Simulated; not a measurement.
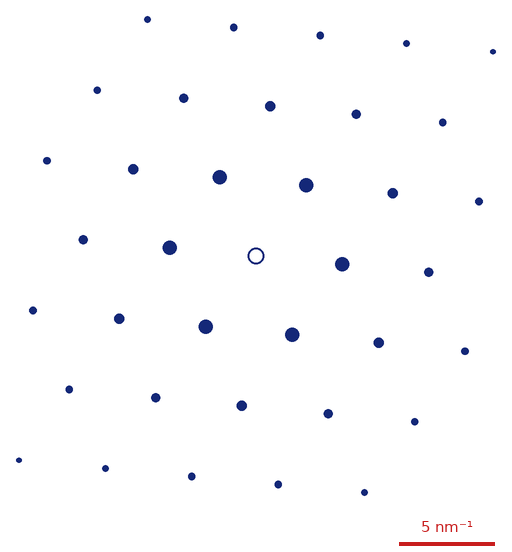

Simulated selected-area electron diffraction pattern (80 kV, kinematic approximation, thin crystal, B = 0.5 Å² for all atoms).

Phase: Mo, space group Im-3m (No. 229), a = 3.090 Å. Structure: the end point of a relaxation (final pressure about 20 GPa) with the program, DFT, PAW plane waves, pbe, spin-orbit.

Which low-index zone axis gives this pattern?

Answer. The spots form a hexagonal net with both shortest vectors at d = 2.18 Å, 60.0° apart. They index as -1 1 0 and -1 0 1, so the zone axis is [111] (or an equivalent direction of <111>).

The run behind this needed 49 s of wall time on 2 threads of Intel Xeon Platinum 8488C (Sapphire Rapids). The host was shared, so the time is rough. The program was a development build.
